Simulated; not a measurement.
Run report: SnSe, geometry relaxation

- system: SnSe (2 atoms in the cell)
- method: DFT PBEsol, scalar-relativistic, plane waves, PAW, no spin polarisation

The structure derives from an entry of the Crystallography Open Database. It belongs to a series of runs on one base structure; here: cell and atoms relaxed tightly for response. Figures and captions count atoms from 1; the log counts them from 0 in places.

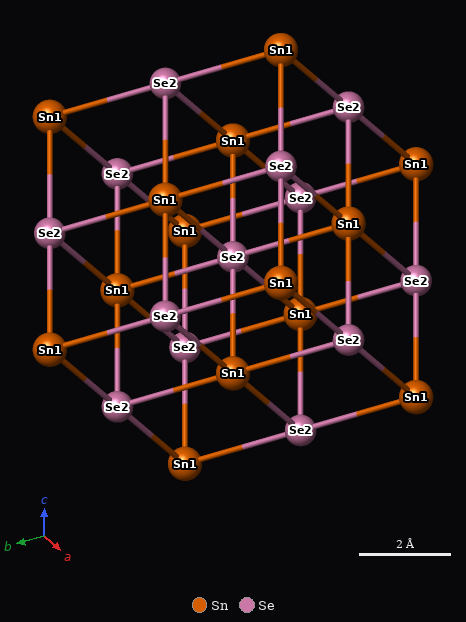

**Figure 1.** The starting structure (ball-and-stick view of the cell 4 times as large as that of the calculation, set on its symmetry axes, seen at an oblique angle; atoms are numbered from 1 in the order of the input). Near neighbours in the crystal (not all of them lie inside the picture): Sn has 6 Se at 2.97 Å; Se has 6 Sn at 2.97 Å.

## Results in brief

| quantity | value |
| --- | --- |
| outcome | converged |
| space group (tolerance 0.01 Å) | Fm-3m (225) |
| electrons treated | 30 |
| free energy | −11374.8628 eV |
| Fermi energy | 9.370 eV |
| gap on the k-point mesh | 0.75 eV |
| pressure | 0.00 GPa |
| final volume | 52.54 Å³ |
| largest force (length of the vector) at the end | under 0.001 eV/Å |
| final cell | a = 4.204 Å, b = 4.204 Å, c = 4.204 Å, α = 60.00°, β = 60.00°, γ = 60.00° |
| hardware | 1 thread of Intel Xeon @ 2.50GHz (Skylake/Cascade Lake), 189 GiB of memory available, shared host |
| wall time | 9.4 s |
| peak memory | 0.37 GiB |

## Input
```yaml
crystal:
  lattice:
    - [0.0, 2.9727546659, 2.9727546659]
    - [2.9727546659, 0.0, 2.9727546659]
    - [2.9727546659, 2.9727546659, 0.0]
  atoms:
    - { symbol: Sn, position: [0.0, 0.0, 0.0] }
    - { symbol: Se, position: [0.5, 0.5, 0.5] }
basis:
  ecutwfc: 420
kpoints:
  mp_grid: { grid: [8, 8, 8] }
hamiltonian:
  xc: pbesol
scf:
  occupations: { method: fixed }
output:
  forces: true
  stress: true
  eigenvalues: true
  write_density: true
  write_potential: true
  elf: true
  volumetric_format: npy
relax:
  adjacent_minimum: "off"
  f_tol: 0.001
  max_steps: 60
  cell: { stress_tol: 0.01 }
```

Launched with:
```bash
dft run input.yaml --threads 1 --pin off --max-ram 3072MiB --backend cpu --events-out ev --progress --plain --runs-dir out
```

## The program's output
```
Engine: dft, x86_64-unknown-linux-gnu
Pseudopotentials: kind: paw
Pseudopotential: Sn, paw, valence charge 14, recommended cutoff 420 eV (normal), Sn.paw
Pseudopotential: Se, paw, valence charge 16, recommended cutoff 420 eV (normal), Se.paw
Functional definition: PBEsol
  exchange = pbesol_x
  correlation = pbesol_c
Crystal: 2 atoms, lattice volume = 52.542 Å³
Basis set: ecut = 420 eV, 965 PW (Γ), exchange–correlation on 60×60×60 points (8 copies of the dense FFT grid, shifted against one another)
Bands: 19, of which v1, the nominal top of the filled ones, is band 15 counted from 1 (14 counted from 0)
Symmetry: 48 space group operations
Space group: Fm-3m (ITA 225), of the structure as read, at distance tolerance 3.7e-5 Å
k-points: 29 of 512
Non-local potential: Sn, projectors of the file, l = 0: 2, l = 1: 2, l = 2: 2, l = 3: 2
Non-local potential: Se, projectors of the file, l = 0: 2, l = 1: 2, l = 2: 3, l = 3: 1
PAW form: soft (Blöchl's): semilocal exchange-correlation on the pseudo side does not see the compensation charge
PAW frozen core: Sn, regenerated for the run's functional, and the local potential with it (the file was generated under x = pbe(κ = 0.804, μ = 0.2195149727645171), c = pbe(β = 0.06672455060314922))
PAW frozen core: Se, regenerated for the run's functional, and the local potential with it (the file was generated under x = pbe(κ = 0.804, μ = 0.2195149727645171), c = pbe(β = 0.06672455060314922))
PAW one-centre angular grid: Sn, 590 points (default); XC on 64 Gauss nodes
PAW one-centre angular grid: Se, 590 points (default); XC on 64 Gauss nodes
Initial density: superposition of atomic densities (neutral atoms: chi_scale 0, normalization atom), corrected by the library's trained network
Initial wavefunctions: pseudopotential atomic-orbital guess
Functional: x = pbesol(κ = 0.804, μ = 0.12345679012345678), c = pbesol(β = 0.046)
SCF iter   1: F=—  HF=-11374.866210 eV  |F-HF|=—  |Δ(HF+E_count)|=         —  Δρ=2.78e-3  dr2=6.15e-3  ethr=1.77e-3  ⟨swp⟩=5.0  Hψ=2275  notcnv=0  defer=44
preconditioner: auto → none  [insulator: Δε(μ)=0.758 eV  Ē_g=17.408 eV  n_scr=14 (ndim 8)  ℏωp=22.9 eV  f_vac=0.011  ε∞_Penn≈2.7]
SCF iter   2: F=—  HF=-11374.862950 eV  |F-HF|=—  |Δ(HF+E_count)|=   3.26e-3  Δρ=1.05e-3  dr2=5.45e-4  ethr=2.05e-5  ⟨swp⟩=2.1  Hψ=996  notcnv=0  defer=50
SCF iter   3: F=—  HF=-11374.862775 eV  |F-HF|=—  |Δ(HF+E_count)|=   1.75e-4  Δρ=3.35e-4  dr2=5.13e-5  ethr=1.82e-6  ⟨swp⟩=2.2  Hψ=963  notcnv=0  defer=50
SCF iter   4: F=—  HF=-11374.862780 eV  |F-HF|=—  |Δ(HF+E_count)|=   4.84e-6  Δρ=1.52e-4  dr2=7.30e-6  ethr=1.71e-7  ⟨swp⟩=2.2  Hψ=941  notcnv=0  defer=28
SCF iter   5: F=—  HF=-11374.862783 eV  |F-HF|=—  |Δ(HF+E_count)|=   3.42e-6  Δρ=2.93e-5  dr2=2.75e-7  ethr=2.43e-8  ⟨swp⟩=2.6  Hψ=961  notcnv=0  defer=35
SCF iter   6: F=-11374.862783 eV  HF=-11374.862783 eV  |F-HF|=4.22e-8  |Δ(HF+E_count)|=   1.59e-7  Δρ=4.53e-6  dr2=9.62e-9  ethr=3.33e-10  ⟨swp⟩=10.4  Hψ=4397  notcnv=0
SCF 1 converged in 6 iterations: F = -11374.862783 eV  dr2 = 9.62e-9
  Residual-converged pass: ⟨swp⟩=1.1  Hψ=670  notcnv=0  max |occ|·‖R‖ = 7.0e-9 eV (tolerance 1.0e-8 eV)  dr2=9.62e-9  dr2_onsite=4.94e-8  max |Δocc| = 0.0e0
  greatest PAW one-centre occupation: 1.000 electrons in one spin orbital (limit 2), on the Se atom at site 1 (counted from 0), in its partial waves of l = 2
relax step   1: F+E_penalty+E_count = -11374.86278287 eV  Δ(F+E_penalty+E_count) = +0.000e0 eV  max|allowed force component| = 2.630e-30 eV/Å  Δτ_max = 0.0000 Å  P = -0.002 GPa  Ω = 52.542 Å³  (6 SCF iters, dr2 threshold 1.00e-7 eV, accepted)
Initial density: handed on by an earlier stage of this run
Initial wavefunctions: pseudopotential atomic-orbital guess (no wavefunctions were taken with the density)
iter 1 solved again at ethr=6.48e-8 eV; its pass at ethr=3.10e-3 eV (dr2=1.94e-5 eV) is discarded
SCF iter   1: F=—  HF=-11374.862782 eV  |F-HF|=—  |Δ(HF+E_count)|=         —  Δρ=4.50e-6  dr2=9.30e-9  ethr=6.48e-8  ⟨swp⟩=3.1  Hψ=3813  notcnv=0  defer=50
preconditioner: auto → none  [insulator: Δε(μ)=0.748 eV  Ē_g=17.440 eV  n_scr=14 (ndim 8)  ℏωp=22.9 eV  f_vac=0.007  ε∞_Penn≈2.7]
SCF iter   2: F=—  HF=-11374.862783 eV  |F-HF|=—  |Δ(HF+E_count)|=   9.30e-7  Δρ=2.23e-6  dr2=2.48e-9  ethr=3.10e-11  ⟨swp⟩=2.7  Hψ=1046  notcnv=0  defer=30
SCF iter   3: F=—  HF=-11374.862783 eV  |F-HF|=—  |Δ(HF+E_count)|=  8.00e-11  Δρ=7.87e-7  dr2=3.30e-10  ethr=8.28e-12  ⟨swp⟩=2.0  Hψ=675  notcnv=0  defer=30
SCF iter   4: F=—  HF=-11374.862783 eV  |F-HF|=—  |Δ(HF+E_count)|=  1.16e-10  Δρ=4.24e-7  dr2=4.93e-11  ethr=1.10e-12  ⟨swp⟩=2.3  Hψ=934  notcnv=0  defer=30
SCF iter   5: F=—  HF=-11374.862783 eV  |F-HF|=—  |Δ(HF+E_count)|=  8.00e-11  Δρ=5.25e-8  dr2=8.07e-13  ethr=1.00e-12  ⟨swp⟩=6.1  Hψ=3074  notcnv=0
SCF iter   6: F=-11374.862783 eV  HF=-11374.862783 eV  |F-HF|=0.00e0  |Δ(HF+E_count)|=  3.64e-12  Δρ=3.28e-9  dr2=4.07e-15  ethr=1.00e-12  ⟨swp⟩=4.9  Hψ=2033  notcnv=0
SCF 2 converged in 6 iterations: F = -11374.862783 eV  dr2 = 4.07e-15
relax step   2: F+E_penalty+E_count = -11374.86278290 eV  Δ(F+E_penalty+E_count) = -2.236e-8 eV  max|allowed force component| = 3.418e-30 eV/Å  Δτ_max = 0.0000 Å  P = -0.002 GPa  Ω = 52.542 Å³  stress off target by 2.40e-3 GPa  SCF on the basis re-selected at this cell (its energy is not comparable with the rows above)  (6 SCF iters)
```

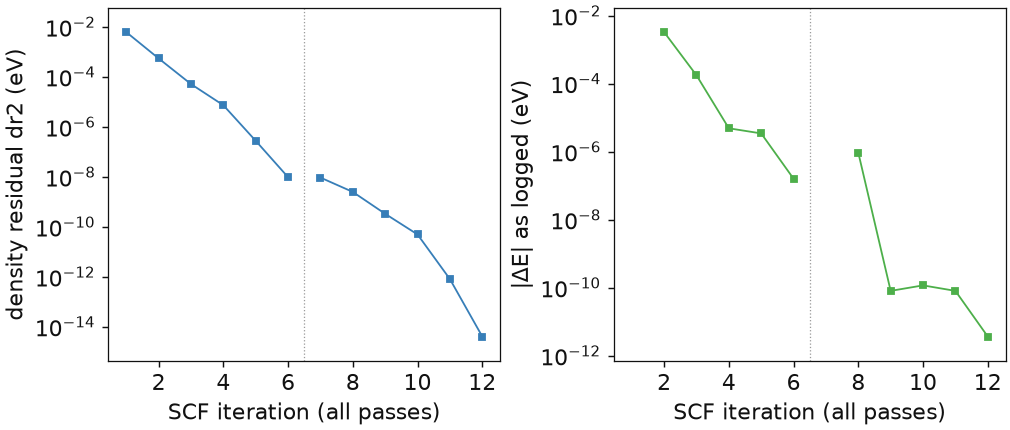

**Figure 2.** Convergence of the self-consistent field: density residual dr2 and size of the energy change against the SCF iteration. The dotted lines part the SCF passes of the relaxation: geometry steps, rejected trials and re-solves on a re-selected basis. The passes take 6 and 6 iterations.

```
basis re-selected at this cell: Δ(F+E_penalty+E_count) = -2.236e-8 eV, ΔP = -0.000 GPa vs the last step (what re-selecting the basis moved, of the pressure what is left beyond the Pulay correction that the steps carried, after the strain that the cell walked since its last selection, with what the two solves' SCF thresholds leave and, on support functions, any second-order correction that the steps lacked; it is no measure of the basis error at this ecutwfc). This SCF's stress stands 2.40e-3 GPa from its target on what of the cell is left free (relax.cell.stress_tol is 1.00e-2 GPa) and its largest allowed force component is 3.42e-30 eV/Å (relax.f_tol is 1.00e-3 eV/Å): within both
SCF converged after 6 iterations
Free energy (F): -11374.862783 eV
Harris-Foulkes:  -11374.862783 eV  (|F-HF|=0.00e0)
Internal energy: -11374.862783 eV  (E = F + TS)
E sigma→0 (E₀):  -11374.862783 eV
Fermi energy:    9.370431 eV
--- Per-component energies (eV) ---
  E_band       = -466.221706
  E_kinetic    = 304.207022
  E_local      = -3266.293794  (includes V_loc(G=0)·N_el)
  E_nonlocal   = -623.564896
  E_hartree    = 1723.324162
  E_xc         = -483.656168
  E_vxc        = -196.005865  (∫ρ·V_xc dr)
  E_paw        = -5929.417529  (= ΣΔE_a)
  E_vpaw       = -131.211931  (= ΣTr[D̂ρ^β])
  E_aug_tail   = -0.000567  (compensation charges beyond the density's cutoff)
  E_ewald      = -3100.754302
  E_core_change = 1.293290  (= ΣΔE_core)
  E_smearing   = -0.000000  (= −TS)
  E_closure    = -0.000000  (closes the sum)
  Σ components = -11374.862783   (vs F -11374.862783, Δ=0.00e0)
--- Forces (eV/Å), atoms counted from 1 ---
  atom   1  Sn    -0.00000000     0.00000000    -0.00000000
  atom   2  Se    -0.00000000     0.00000000    -0.00000000
  max |Σ_I F_I| component: 2.68e-29 eV/Å
--- Stress (GPa, compression-positive) ---
       -0.002398       0.000000      -0.000000
        0.000000      -0.002398       0.000000
       -0.000000       0.000000      -0.002398
  P = ⅓ Tr σ = -0.0024 GPa (-0.024 kbar)
--- Band table (eV; the first three rows and the last of 29) ---
  k-point 0: bands = ["-38.3427", "-38.3427", "-38.3407", "-38.3407", "-38.3407", "-12.0266", "-12.0266", "-12.0253", "-12.0253", "-12.0253", "-4.6593", "4.4927", "7.1914", "7.1914", "7.1914", "13.9100", "13.9100", "13.9100", "15.2479"]
  k-point 1: bands = ["-38.3427", "-38.3427", "-38.3407", "-38.3407", "-38.3407", "-12.0279", "-12.0279", "-12.0249", "-12.0232", "-12.0232", "-4.5416", "3.8322", "7.2108", "7.2108", "7.7128", "12.9746", "13.1234", "13.1234", "15.2278"]
  k-point 2: bands = ["-38.3426", "-38.3426", "-38.3407", "-38.3407", "-38.3407", "-12.0314", "-12.0314", "-12.0239", "-12.0178", "-12.0178", "-4.2227", "2.6453", "7.2785", "7.2785", "8.5037", "11.6553", "11.9167", "11.9167", "15.5289"]
  k-point 28: bands = ["-38.3427", "-38.3426", "-38.3407", "-38.3407", "-38.3406", "-12.0513", "-12.0257", "-12.0190", "-12.0190", "-12.0043", "-3.2914", "2.4375", "4.5230", "4.5230", "8.6885", "10.9627", "14.2602", "14.2602", "16.7940"]
--- Relaxed structure (1 steps of the walk, 1 accepted, 1 SCFs on fresh bases) ---
  F+E_penalty+E_count = -11374.86278290 eV   max|allowed force component| = 3.418e-30 eV/Å   (the final SCF, on the basis selected at the relaxed cell)
  cell:  # Å, volume = 52.5421 Å³
    - [0.0, 2.9727546659, 2.9727546659]
    - [2.9727546659, 0.0, 2.9727546659]
    - [2.9727546659, 2.9727546659, 0.0]
  atoms:
    - { symbol: Sn, position: [0.0, 0.0, 0.0] }
    - { symbol: Se, position: [0.49999999999999994, 0.49999999999999994, 0.49999999999999994] }
```

## Trajectory as extended XYZ (Å, eV, eV/Å), 2 frames, from step=1 to step=2
```
2
Lattice="0.0000 2.9728 2.9728 2.9728 0.0000 2.9728 2.9728 2.9728 0.0000" Properties=species:S:1:pos:R:3:forces:R:3 step=1 energy=-11374.86278 pressure_GPa=-0.00
Sn    0.0000    0.0000    0.0000    0.0000   0.0000   0.0000
Se    2.9728    2.9728    2.9728    0.0000   0.0000   0.0000
2
Lattice="0.0000 2.9728 2.9728 2.9728 0.0000 2.9728 2.9728 2.9728 0.0000" Properties=species:S:1:pos:R:3:forces:R:3 step=2 energy=-11374.86278 pressure_GPa=-0.00
Sn    0.0000    0.0000    0.0000    0.0000   0.0000   0.0000
Se    2.9728    2.9728    2.9728    0.0000   0.0000   0.0000
```

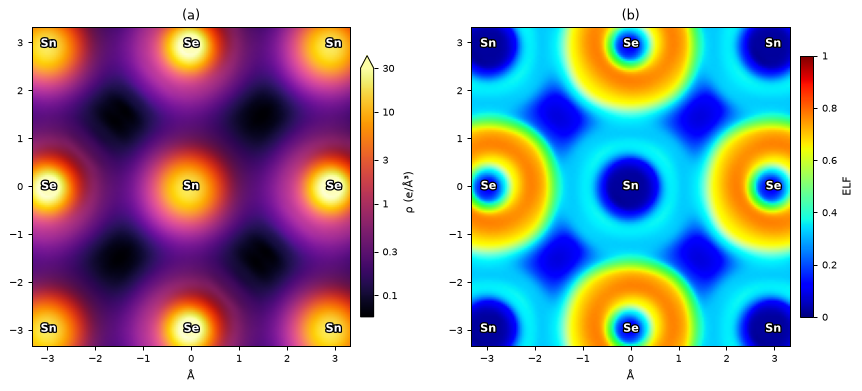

**Figure 3.** (a) valence pseudo-density; (b) electron localisation function on the (010) plane of the conventional cell. Sn–Se (2.97 Å): ρ at the midpoint is about 0.24 e/Å³; the ELF peaks at about 0.80 in the valence shell of Se, 0.8 Å from its nucleus, and drops to about 0.30 between the two atoms. Away from the nuclei the density in this plane falls to 0.06 e/Å³ at its lowest. The fields are those of the smooth PAW valence density.

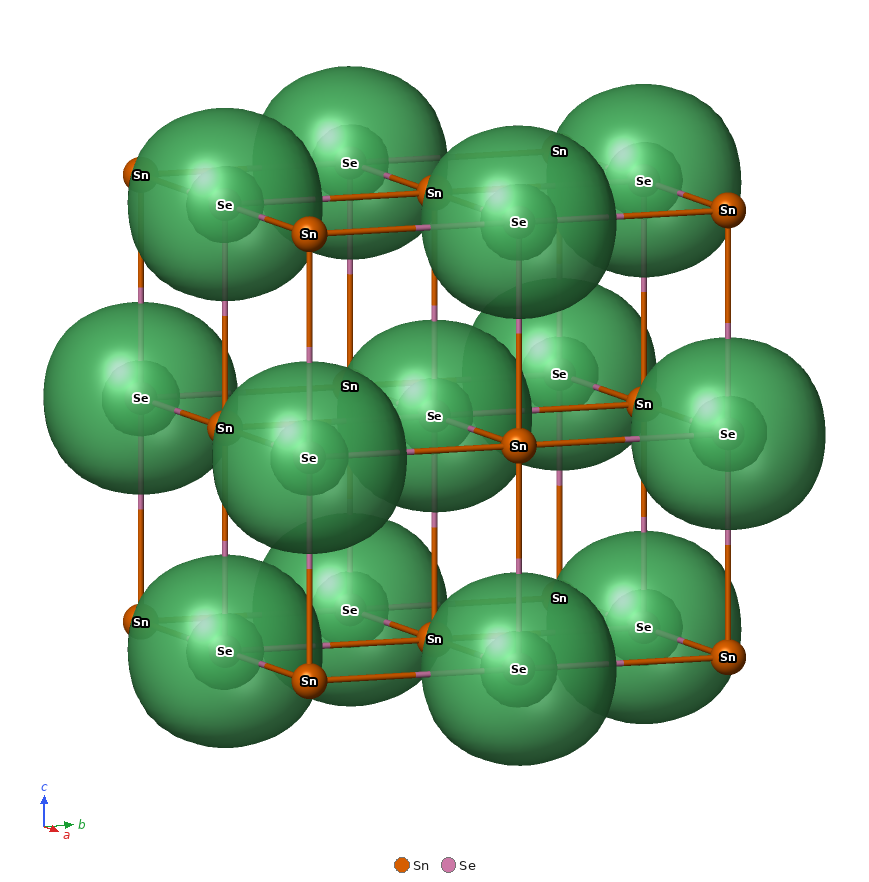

**Figure 4.** Isosurface of the ELF at 0.6 (green), seen slightly off an axis. Core shells and regions of very low density are left out. Sticks mark near contacts. The outline is the cell set on symmetry axes. Along the contacts the grid gives the following. Sn–Se (2.97 Å): the ELF peaks at about 0.80 in the valence shell of Se, 0.8 Å from its nucleus, and drops to about 0.30 between the two atoms.
